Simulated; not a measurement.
```yaml
crystal:
  lattice:
    - [4.42921, 0.00000, 0.00000]
    - [0.00000, 4.42921, 0.00000]
    - [0.00000, 0.00000, 8.71181]
  atoms:
    - { symbol: Nb, position: [0.50000, 0.00000, 0.00000] }
    - { symbol: Nb, position: [0.00000, 0.50000, 0.50000] }
    - { symbol: Nb, position: [0.00000, 0.00000, 0.74612] }
    - { symbol: Nb, position: [0.50000, 0.50000, 0.24612] }
    - { symbol: Nb, position: [0.00000, 0.00000, 0.25388] }
    - { symbol: Nb, position: [0.50000, 0.50000, 0.75388] }
    - { symbol: Nb, position: [0.00000, 0.50000, 0.00000] }
    - { symbol: Nb, position: [0.50000, 0.00000, 0.50000] }
    - { symbol: N, position: [0.50000, 0.00000, 0.25000] }
    - { symbol: N, position: [0.00000, 0.50000, 0.75000] }
    - { symbol: N, position: [0.00000, 0.50000, 0.25000] }
    - { symbol: N, position: [0.50000, 0.00000, 0.75000] }
    - { symbol: N, position: [0.00000, 0.00000, 0.00000] }
    - { symbol: N, position: [0.50000, 0.50000, 0.50000] }
```

Space group I4/mmm; the calculation finds a residual pressure of about −5 GPa at this fixed cell. The cell comes from a database of computed structures, not from a measurement.

Method: DFT PBE, scalar-relativistic, plane waves, PAW.

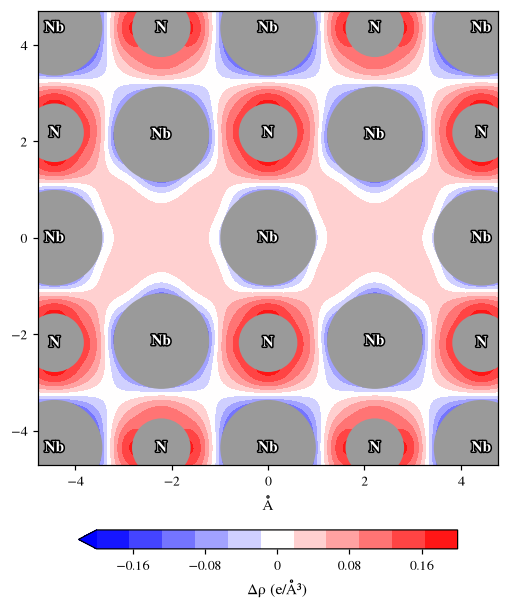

Nb4N3. Density of the crystal less the sum of free-atom densities: a map on the (100) plane of the conventional cell, with grey discs over the atomic cores. Cores are masked to 1.0 Å (Nb) and 0.6 Å (N).

The plotted fields are those of the smooth pseudo-waves, so they aren't physical inside the PAW spheres.

> Where does charge go when the atoms form this crystal?

N–Nb (2.18 Å): Δρ is −0.014 e/Å³ at the midpoint (close to a masked core, so read it with care). Nb–Nb (3.08 Å): Δρ is +0.03 e/Å³ at the midpoint. Over the whole cell, outside the masked cores, the largest gain lies at the edge of the masked core of N, and the largest loss lies at the edge of the masked core of Nb. In all about 0.32 e an atom is rearranged against the free atoms. Bader charges: Nb +1.15 to +1.47 and N −1.75 e.

The run behind this (7 atoms in its input) took 20 s (wall time) on 2 threads of Intel Xeon Platinum 8488C (Sapphire Rapids), with a peak memory of 0.52 GiB. Launch command: `dft run input.yaml --threads 2 --pin off --max-ram 5120MiB --backend cpu --events-out ev --progress --plain --runs-dir out`. The host was shared with other jobs. The program was a development build.
